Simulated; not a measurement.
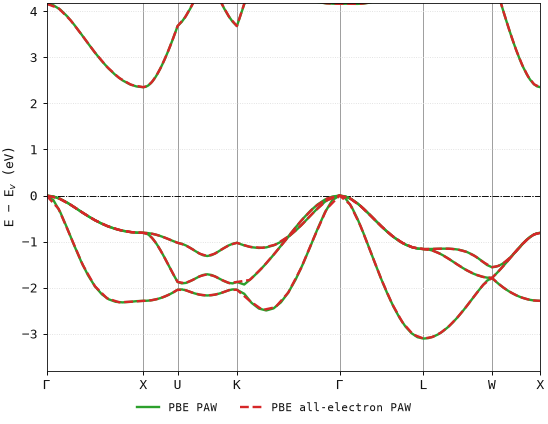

Band structures of CaS, space group Fm-3m, 2 atoms in the cell, by two methods on the same cell. Each is counted from its own valence-band top.

What changes from one method to the other?

The gap hardly changes: PBE PAW gives a gap of 2.35 eV along the path and PBE all-electron PAW gives a gap of 2.35 eV along the path.

Settings. PBE PAW: DFT, PBE, PAW with the program's default frozen-core files, scalar-relativistic, no spin polarisation, 7×7×7 k mesh, 420 eV cutoff, Fermi-Dirac smearing of 0.01 eV. PBE all-electron PAW: DFT, PBE, all-electron PAW with datasets made for the crystal, scalar-relativistic, no spin polarisation, 7×7×7 k mesh, 240 eV cutoff, Fermi-Dirac smearing of 0.01 eV.

Run times: of two timed runs behind this (inputs of 2 atoms), the shorter took 5.1 s of wall time and the longer 9.4 s, on one thread of Intel Xeon Platinum 8488C (Sapphire Rapids). The hosts were shared with other jobs. The program was a development build.
